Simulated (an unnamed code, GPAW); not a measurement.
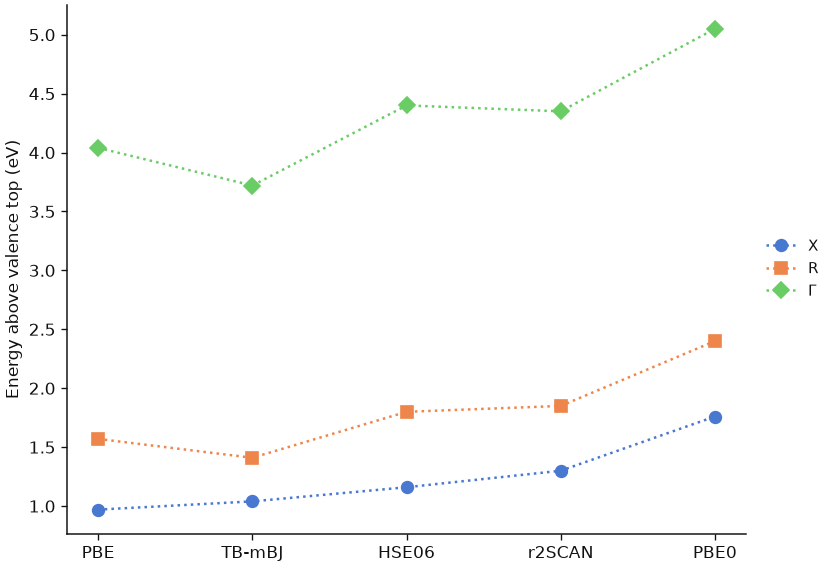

Lowest conduction level at each named k point, counted from the valence-band top at R, by several methods on one cell of CsCl-type CsAu, space group Pm-3m, 2 atoms in the cell; cubic a = 4.258 Å. All runs are without spin-orbit coupling and carry no moments.

> Does HSE06 shift these levels rigidly from PBE?

The shifts are +0.19 eV at X, +0.23 eV at R and +0.36 eV at Γ, and at points that aren't plotted +0.32 eV (M): over the named points that both runs hold, a spread of 0.17 eV on a mean of 0.28 eV, so one shift doesn't describe them.

> How do the methods rank at X?

From low to high: PBE 0.97, TB-mBJ 1.04, HSE06 1.16, r2SCAN 1.30, PBE0 1.76 eV. Too close to rank are PBE against TB-mBJ (different programs, potentials and cutoffs) and TB-mBJ against HSE06 (different programs, potentials, meshes and cutoffs).

> Do the methods agree on which of these conduction levels is lowest?

Yes: all put it at X.

| method | program | X (eV) | R (eV) | Γ (eV) |
| --- | --- | --- | --- | --- |
| PBE | unnamed code | 0.97 | 1.57 | 4.04 |
| TB-mBJ | GPAW | 1.04 | 1.41 | 3.72 |
| HSE06 | unnamed code | 1.16 | 1.80 | 4.40 |
| r2SCAN | unnamed code | 1.30 | 1.85 | 4.35 |
| PBE0 | unnamed code | 1.76 | 2.40 | 5.05 |

Settings. PBE: unnamed-code PAW, 6×6×6 k mesh, 420 eV cutoff, Fermi-Dirac smearing of 0.05 eV (unnamed code). TB-mBJ: GPAW PAW data sets for LDA (gpaw-data 1.2.1), 6×6×6 k mesh, 600 eV cutoff, Fermi-Dirac smearing of 0.05 eV (GPAW 26.7.0). HSE06: unnamed-code PAW, 4×4×4 k mesh, 420 eV cutoff, Fermi-Dirac smearing of 0.05 eV (unnamed code). r2SCAN: unnamed-code PAW, 6×6×6 k mesh, 500 eV cutoff, Fermi-Dirac smearing of 0.05 eV (unnamed code). PBE0: unnamed-code PAW, 4×4×4 k mesh, 420 eV cutoff, Fermi-Dirac smearing of 0.05 eV (unnamed code).

These are five of the 10 methods that were run on this cell. Runs that lie over 0.07 eV from the median of the programs for their method weren't drawn. The runs come from different programs and meshes, which adds differences of its own. Spin-orbit coupling is left out, which matters for Au and Cs. TB-mBJ, HSE06, r2SCAN and PBE0: the PAW data sets were made with another functional. LDA, GGA and most meta-GGA functionals understate gaps. HSE06 and PBE0: the k mesh is thin for exact exchange. TB-mBJ: this is a model potential built to give gaps, with no total energy.

Wall time of the runs with 2 atoms in the input: PBE single point in the unnamed code, 1.2 s on 2 threads; r2SCAN band structure in the unnamed code, 5.3 s on 2 threads; HSE06 band structure in the unnamed code, 19 s on one NVIDIA H100 GPU, with 2 threads; PBE0 band structure in the unnamed code, 20 s on one NVIDIA H100 GPU, with 2 threads. They ran on 2 threads of AMD EPYC 7R13 (Zen 3) or Arm Neoverse V1, plus one NVIDIA H100 GPU for 2 of the runs. The times give a sense of scale, and aren't a controlled comparison. The hosts were shared, so the times are rough. The unnamed code was a development build.
